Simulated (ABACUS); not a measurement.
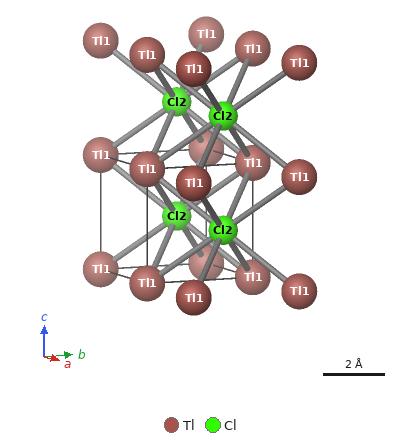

*The input geometry (ball-and-stick view of the cell of the calculation, repeated 2 × 1 × 2, seen slightly off an axis; atoms are numbered from 1 in the order of the input).*

Near neighbours in the crystal (not all of them lie inside the picture): Tl has 8 Cl at 3.32 Å; Cl has 8 Tl at 3.32 Å.

**Run report: TlCl, band-structure run**

- system: TlCl (Pm-3m, 2 atoms in the cell)
- method: Kohn-Sham DFT of a periodic cell, PBEsol, SG15 ONCV 1.2 PBE, no spin polarisation (ABACUS 3.10.1)

The structure derives from an entry of the Crystallography Open Database. It belongs to a series of runs on one base structure; here: bands on the converged density.

### The input
```
INPUT_PARAMETERS
suffix              TlCl
calculation         nscf
basis_type          pw
pseudo_dir          ./
symmetry            -1
dft_functional      pbesol
ecutwfc             61.0
pseudo_rcut         10
nspin               1
nbands              20
ks_solver           dav
smearing_method     fd
smearing_sigma      0.00367493
scf_thr             1e-08
scf_nmax            100
mixing_type         broyden
mixing_beta         0.7
init_chg            file
pw_diag_thr         1e-07
out_band            1
kpar                4
```

### File STRU
```
ATOMIC_SPECIES
Tl 204.3800 Tl_ONCV_PBE-1.2.upf
Cl 35.4500 Cl_ONCV_PBE-1.2.upf

LATTICE_CONSTANT
7.2452099618

LATTICE_VECTORS
1.0000000000 0.0000000000 0.0000000000
0.0000000000 1.0000000000 0.0000000000
0.0000000000 0.0000000000 1.0000000000

ATOMIC_POSITIONS
Cartesian

Tl
0.0
1
0.0000000000 0.0000000000 0.0000000000 1 1 1

Cl
0.0
1
0.5000000000 0.5000000000 0.5000000000 1 1 1
```

### File KPT
```
K_POINTS
8
Line
0.00000000 0.00000000 0.00000000 10 // G
0.00000000 0.50000000 0.00000000 10 // X
0.50000000 0.50000000 0.00000000 10 // M
0.00000000 0.00000000 0.00000000 10 // G
0.50000000 0.50000000 0.50000000 10 // R
0.00000000 0.50000000 0.00000000 1 // X
0.50000000 0.50000000 0.00000000 10 // M
0.50000000 0.50000000 0.50000000 1 // R
```

Run on 4 threads of Intel Xeon (Sapphire Rapids), 16 GiB of memory available, shared host.

Command:
```bash
OMP_NUM_THREADS=1 mpirun -np 4 abacus > log
```

### What the program printed
```
ABACUS v3.10.1

               Atomic-orbital Based Ab-initio Computation at UStc

 ------------------------------------------------------------------------------------

 READING GENERAL INFORMATION
                           global_out_dir = OUT.TlCl/
                           global_in_card = INPUT
                               pseudo_dir = ./
                              orbital_dir =
                                    DSIZE = 4
                                    GSIZE = 1

 READING UNITCELL INFORMATION
                                    ntype = 2
                  lattice constant (Bohr) = 7.24521
              lattice constant (Angstrom) = 3.834

 READING ATOM TYPE 1
                               atom label = Tl
                      L=0, number of zeta = 1
                      L=1, number of zeta = 1
                      L=2, number of zeta = 1
             number of atom for this type = 1

 READING ATOM TYPE 2
                               atom label = Cl
                      L=0, number of zeta = 1
                      L=1, number of zeta = 1
                      L=2, number of zeta = 1
             number of atom for this type = 1

                        TOTAL ATOM NUMBER = 2
CARTESIAN COORDINATES ( UNIT =       7.245209961800 Bohr ).
    atom                   x                   y                   z     mag                  vx                  vy                  vz
tauc_Tl1            0.0000000000        0.0000000000        0.0000000000  0.0000        0.0000000000        0.0000000000        0.0000000000
tauc_Cl1            0.5000000000        0.5000000000        0.5000000000  0.0000        0.0000000000        0.0000000000        0.0000000000

                          Volume (Bohr^3) = 380.323
                             Volume (A^3) = 56.358

 Lattice vectors: (Cartesian coordinate: in unit of a_0)
                   +1                  +0                  +0
                   +0                  +1                  +0
                   +0                  +0                  +1
 Reciprocal vectors: (Cartesian coordinate: in unit of 2 pi/a_0)
                   +1                  -0                  +0
                   -0                  +1                  -0
                   +0                  -0                  +1
 The esolver type has been set to : ksdft_pw

                PAO radial cut off (Bohr) = 10

 Read in pseudopotential file is Tl_ONCV_PBE-1.2.upf
                     pseudopotential type = NC
          exchange-correlation functional = PBE
                 nonlocal core correction = 0
                        valence electrons = 13
                                     lmax = 3
                           number of zeta = 0
                     number of projectors = 8
                           L of projector = 0
                           L of projector = 0
                           L of projector = 1
                           L of projector = 1
                           L of projector = 2
                           L of projector = 2
                           L of projector = 3
                           L of projector = 3
 XC functional updated to : pbesol
          exchange-correlation functional = PBESOL
                PAO radial cut off (Bohr) = 10

 Read in pseudopotential file is Cl_ONCV_PBE-1.2.upf
                     pseudopotential type = NC
          exchange-correlation functional = PBE
                 nonlocal core correction = 0
                        valence electrons = 7
                                     lmax = 1
                           number of zeta = 0
                     number of projectors = 4
                           L of projector = 0
                           L of projector = 0
                           L of projector = 1
                           L of projector = 1
 XC functional updated to : pbesol
          exchange-correlation functional = PBESOL
     initial pseudo atomic orbital number = 0

 SETUP THE ELECTRONS NUMBER
            electron number of element Tl = 13
      total electron number of element Tl = 13
            electron number of element Cl = 7
      total electron number of element Cl = 7
            AUTOSET number of electrons:  = 20
                           occupied bands = 10
                                   NBANDS = 20
                                   NLOCAL = 18

%%%%%%%%%%%%%%%%%%%%%%%%%%%%%%%%%%%%%%%%%%%%%%%%%%%%%%%%%%%%%%%%%%%%%%%%%%%%%%%%%%%%%%%%%%%%%%%%%%%%%%%%%%
 Warning: the number of valence electrons in pseudopotential > 3 for Tl: [Xe] 4f14 5d10 6s2 6p1
 Pseudopotentials with additional electrons can yield (more) accurate outcomes, but may be less efficient.
 If you're confident that your chosen pseudopotential is appropriate, you can safely ignore this warning.
%%%%%%%%%%%%%%%%%%%%%%%%%%%%%%%%%%%%%%%%%%%%%%%%%%%%%%%%%%%%%%%%%%%%%%%%%%%%%%%%%%%%%%%%%%%%%%%%%%%%%%%%%%

 SETUP THE PLANE WAVE BASIS
 energy cutoff for charge/potential (unit:Ry) = 244
            fft grid for charge/potential = [ 40, 40, 40 ]
                        fft grid division = [ 1, 1, 1 ]
        big fft grid for charge/potential = [ 40, 40, 40 ]
                                     nbxx = 64000
                                     nrxx = 64000

 SETUP PLANE WAVES FOR CHARGE/POTENTIAL
                    number of plane waves = 24405
                         number of sticks = 1009

 PARALLEL PW FOR CHARGE/POTENTIAL
     PROC   COLUMNS(POT)             PW
        1           1009          24405
 --------------- sum -------------------
        1           1009          24405
                            number of |g| = 273
                                  max |g| = 324
                                  min |g| = 0

----------- Double Check Mixing Parameters Begin ------------
mixing_type: broyden
mixing_beta: 0.7
mixing_gg0: 1
mixing_gg0_min: 0.1
mixing_ndim: 8
----------- Double Check Mixing Parameters End ------------

 SETUP K-POINTS
                                    nspin = 1
                                   nkstot = 62
K-POINTS DIRECT COORDINATES
 KPOINTS    DIRECT_X    DIRECT_Y    DIRECT_Z  WEIGHT
       1  0.00000000  0.00000000  0.00000000  1.0000
       2  0.00000000  0.05000000  0.00000000  1.0000
       3  0.00000000  0.10000000  0.00000000  1.0000
       4  0.00000000  0.15000000  0.00000000  1.0000
       5  0.00000000  0.20000000  0.00000000  1.0000
       6  0.00000000  0.25000000  0.00000000  1.0000
       7  0.00000000  0.30000000  0.00000000  1.0000
       8  0.00000000  0.35000000  0.00000000  1.0000
       9  0.00000000  0.40000000  0.00000000  1.0000
      10  0.00000000  0.45000000  0.00000000  1.0000
      11  0.00000000  0.50000000  0.00000000  1.0000
      12  0.05000000  0.50000000  0.00000000  1.0000
      13  0.10000000  0.50000000  0.00000000  1.0000
      14  0.15000000  0.50000000  0.00000000  1.0000
      15  0.20000000  0.50000000  0.00000000  1.0000
      16  0.25000000  0.50000000  0.00000000  1.0000
      17  0.30000000  0.50000000  0.00000000  1.0000
      18  0.35000000  0.50000000  0.00000000  1.0000
      19  0.40000000  0.50000000  0.00000000  1.0000
      20  0.45000000  0.50000000  0.00000000  1.0000
      21  0.50000000  0.50000000  0.00000000  1.0000
      22  0.45000000  0.45000000  0.00000000  1.0000
      23  0.40000000  0.40000000  0.00000000  1.0000
      24  0.35000000  0.35000000  0.00000000  1.0000
      25  0.30000000  0.30000000  0.00000000  1.0000
      26  0.25000000  0.25000000  0.00000000  1.0000
      27  0.20000000  0.20000000  0.00000000  1.0000
      28  0.15000000  0.15000000  0.00000000  1.0000
      29  0.10000000  0.10000000  0.00000000  1.0000
      30  0.05000000  0.05000000  0.00000000  1.0000
[... 32 further k points ...]

           k-point number in this process = 16
       minimum distributed K point number = 15

[... K-POINTS CARTESIAN COORDINATES: 16 rows ...]

[... K-POINTS DIRECT COORDINATES: 16 rows ...]

 SETUP PLANE WAVES FOR WAVE FUNCTIONS
     energy cutoff for wavefunc (unit:Ry) = 61
              fft grid for wave functions = [ 40, 40, 40 ]
                    number of plane waves = 3743
                         number of sticks = 293

 PARALLEL PW FOR WAVE FUNCTIONS
     PROC   COLUMNS(POT)             PW
        1            293           3743
 --------------- sum -------------------
        1            293           3743

 SETUP NONLOCAL PSEUDOPOTENTIALS IN PLANE WAVE BASIS
 Tl non-local projectors:
 projector 1 L=0
 projector 2 L=0
 projector 3 L=1
 projector 4 L=1
 projector 5 L=2
 projector 6 L=2
 projector 7 L=3
 projector 8 L=3
 Cl non-local projectors:
 projector 1 L=0
 projector 2 L=0
 projector 3 L=1
 projector 4 L=1
      TOTAL NUMBER OF NONLOCAL PROJECTORS = 40

 Init Non-Local PseudoPotential table :
 Init Non-Local-Pseudopotential done.

                                     npwx = 3071

 -------------------------------------------
 NONSELF-CONSISTENT
 -------------------------------------------
                                 init_chg = file
 try to read charge from file
 Read in the charge density: OUT.TlCl//TlCl-CHARGE-DENSITY.restart

 PW ALGORITHM --------------- ION=   1  ELEC=   1--------------------------------
 k(1/62) Iter steps (avg)=18 threshold=1e-07
 k(2/62) Iter steps (avg)=19 threshold=1e-07
 k(3/62) Iter steps (avg)=16 threshold=1e-07
 k(4/62) Iter steps (avg)=15 threshold=1e-07
 k(5/62) Iter steps (avg)=14 threshold=1e-07
 k(6/62) Iter steps (avg)=15 threshold=1e-07
 k(7/62) Iter steps (avg)=15 threshold=1e-07
 k(8/62) Iter steps (avg)=17 threshold=1e-07
 k(9/62) Iter steps (avg)=19 threshold=1e-07
 k(10/62) Iter steps (avg)=20 threshold=1e-07
 k(11/62) Iter steps (avg)=21 threshold=1e-07
 k(12/62) Iter steps (avg)=22 threshold=1e-07
 k(13/62) Iter steps (avg)=20 threshold=1e-07
 k(14/62) Iter steps (avg)=22 threshold=1e-07
 k(15/62) Iter steps (avg)=22 threshold=1e-07
 k(16/62) Iter steps (avg)=21 threshold=1e-07
[... levels at 16 k points of this process ...]

 Density error is 0.00000000000
                          Error Threshold = 1.00000000000e-07
----------------------------------------------------------
     Energy           Rydberg                 eV
----------------------------------------------------------
 E_KohnSham     -125.9977608468      -1714.2874827581
 E_KS(sigma->0) -125.9977608468      -1714.2874827576
 E_Harris       -125.9977608468      -1714.2874827581
 E_band         -2.0936346636        -28.4853609551
 E_one_elec     -26.1140910927       -355.3004369523
 E_Hartree      24.0030298315        326.5779749722
 E_xc           -18.3710276824       -249.9506545968
 E_Ewald        -105.5156719031      -1435.6143661801
 E_entropy(-TS) -0.0000000001        -0.0000000010
 E_descf        0.0000000000         0.0000000000
 E_exx          0.0000000000         0.0000000000
 E_Fermi        0.4862336096         6.6155476490
----------------------------------------------------------

 charge density convergence is achieved
 final etot is -1714.2874828 eV
 EFERMI = 6.6155476490 eV

 STATE ENERGY(eV) AND OCCUPATIONS    NSPIN == 1
 1/16 kpoint (Cartesian) = 0.0000 0.0000 0.0000 (3071 pws)
       1       -8.15777      0.0322581
       2       -4.14151      0.0322581
       3       -4.14151      0.0322581
       4       -3.88729      0.0322581
       5       -3.88729      0.0322581
       6       -3.88729      0.0322581
       7        1.02657      0.0322581
       8        4.09949      0.0322581
       9        4.09949      0.0322581
      10        4.09949      0.0322581
      11        13.3400    1.26220e-60
      12        13.3400    1.26220e-60
      13        13.3775    5.96284e-61
      14        13.3775    5.96284e-61
      15        13.3775    5.96284e-61
      16        18.0138        0.00000
      17        19.8949        0.00000
      18        19.8949        0.00000
      19        19.8949        0.00000
      20        21.9741        0.00000

 2/16 kpoint (Cartesian) = 0.0000 0.050000 0.0000 (3034 pws)
       1       -8.15185      0.0322581
       2       -4.14113      0.0322581
       3       -4.13701      0.0322581
       4       -3.88942      0.0322581
       5       -3.88942      0.0322581
       6       -3.88710      0.0322581
       7        1.00224      0.0322581
       8        4.10970      0.0322581
       9        4.10970      0.0322581
      10        4.11965      0.0322581
      11        12.7900    7.54521e-56
      12        13.3471    1.09438e-60
      13        13.3471    1.09438e-60
      14        13.3555    9.24207e-61
      15        13.8475    4.92978e-65
      16        18.1713        0.00000
      17        19.8366        0.00000
      18        19.8366        0.00000
      19        19.8942        0.00000
      20        21.3943        0.00000

 3/16 kpoint (Cartesian) = 0.0000 0.10000 0.0000 (3026 pws)
       1       -8.13455      0.0322581
       2       -4.14003      0.0322581
       3       -4.12403      0.0322581
       4       -3.89561      0.0322581
       5       -3.89561      0.0322581
       6       -3.88655      0.0322581
       7       0.932445      0.0322581
       8        4.13953      0.0322581
       9        4.13953      0.0322581
      10        4.18016      0.0322581
      11        12.1342    3.75075e-50
      12        13.2586    6.42115e-60
      13        13.2586    6.42114e-60
      14        13.4018    3.66167e-61
      15        14.3095    4.78459e-69
      16        18.5877        0.00000
      17        19.7199        0.00000
      18        19.7199        0.00000
      19        19.8912        0.00000
      20        20.6426        0.00000

 4/16 kpoint (Cartesian) = 0.0000 0.15000 0.0000 (3034 pws)
       1       -8.10731      0.0322581
       2       -4.13831      0.0322581
       3       -4.10402      0.0322581
       4       -3.90520      0.0322581
       5       -3.90520      0.0322581
       6       -3.88568      0.0322581
       7       0.826053      0.0322581
       8        4.18658      0.0322581
       9        4.18658      0.0322581
      10        4.28112      0.0322581
      11        11.4209    5.88431e-44
      12        13.1200    1.02637e-58
      13        13.1200    1.02637e-58
      14        13.4780    7.98752e-62
      15        14.8054    2.35744e-73
      16        19.1421        0.00000
      17        19.6354        0.00000
      18        19.6354        0.00000
      19        19.8859        0.00000
      20        19.9257        0.00000

 5/16 kpoint (Cartesian) = 0.0000 0.20000 0.0000 (3058 pws)
       1       -8.07241      0.0322581
       2       -4.13615      0.0322581
       3       -4.07919      0.0322581
       4       -3.91722      0.0322581
       5       -3.91722      0.0322581
       6       -3.88460      0.0322581
       7       0.695750      0.0322581
       8        4.24697      0.0322581
       9        4.24697      0.0322581
      10        4.42258      0.0322581
      11        10.6878    1.37111e-37
      12        12.9447    3.42399e-57
      13        12.9447    3.42399e-57
      14        13.5820    9.96673e-63
      15        15.3698    2.95190e-78
      16        19.2593        0.00000
      17        19.6308        0.00000
      18        19.6308        0.00000
      19        19.7187        0.00000
      20        19.8791        0.00000

 6/16 kpoint (Cartesian) = 0.0000 0.25000 0.0000 (3054 pws)
       1       -8.03297      0.0322581
       2       -4.13375      0.0322581
       3       -4.05225      0.0322581
       4       -3.93047      0.0322581
       5       -3.93047      0.0322581
       6       -3.88339      0.0322581
       7       0.555847      0.0322581
       8        4.31545      0.0322581
       9        4.31545      0.0322581
      10        4.60406      0.0322581
      11        9.96587    2.55909e-31
      12        12.7501    1.67722e-55
      13        12.7501    1.67722e-55
      14        13.7108    7.58090e-64
      15        16.0117    7.84166e-84
      16        18.6510        0.00000
      17        19.7220        0.00000
      18        19.7220        0.00000
      19        19.8716        0.00000
      20        20.2361        0.00000

[... levels at 10 further k points ...]

 --------------------------------------------
 !FINAL_ETOT_IS -1714.287482758065 eV
 --------------------------------------------

 Output bands in file: OUT.TlCl/BANDS_1.dat
```

### Standard output
```
ABACUS v3.10.1

               Atomic-orbital Based Ab-initio Computation at UStc

 dft_functional readin is: pbesol
 dft_functional in pseudopot file is: PBE
 Please make sure this is what you need
 dft_functional readin is: pbesol
 dft_functional in pseudopot file is: PBE
 Please make sure this is what you need

%%%%%%%%%%%%%%%%%%%%%%%%%%%%%%%%%%%%%%%%%%%%%%%%%%%%%%%%%%%%%%%%%%%%%%%%%%%%%%%%%%%%%%%%%%%%%%%%%%%%%%%%%
 Warning: the number of valence electrons in pseudopotential > 3 for Tl: [Xe] 4f14 5d10 6s2 6p1
 Pseudopotentials with additional electrons can yield (more) accurate outcomes, but may be less efficient.
 If you're confident that your chosen pseudopotential is appropriate, you can safely ignore this warning.
%%%%%%%%%%%%%%%%%%%%%%%%%%%%%%%%%%%%%%%%%%%%%%%%%%%%%%%%%%%%%%%%%%%%%%%%%%%%%%%%%%%%%%%%%%%%%%%%%%%%%%%%%

 UNIFORM GRID DIM        : 40 * 40 * 40
 UNIFORM GRID DIM(BIG)   : 40 * 40 * 40
 ---------------------------------------------------------
 ---------------------------------------------------------
 SPIN    KPOINTS         PROCESSORS  THREADS
 1       62              4           4
 ---------------------------------------------------------
 Use plane wave basis
 ---------------------------------------------------------
 ELEMENT NATOM       XC
 Tl      1
 Cl      1
 ---------------------------------------------------------
 Initial plane wave basis and FFT box
 ---------------------------------------------------------
 -------------------------------------------
 NONSELF-CONSISTENT :
 -------------------------------------------
 START CHARGE      : file
 ITER       ETOT/eV          EDIFF/eV         DRHO     TIME/s
 DA1     -1.71428748e+03   0.00000000e+00   0.0000e+00   6.26
```

### Summary

```tsv
quantity	value
outcome	converged
space group (tolerance 0.01 Å)	Pm-3m (221)
electrons treated	20
Fermi energy of the self-consistent step	6.600 eV
gap on the band path	1.89 eV
wall time	7.1 s (CPU time 27 s)
peak memory	0.36 GiB
```

### Remarks

Spin–orbit coupling is left out, which matters for Tl.
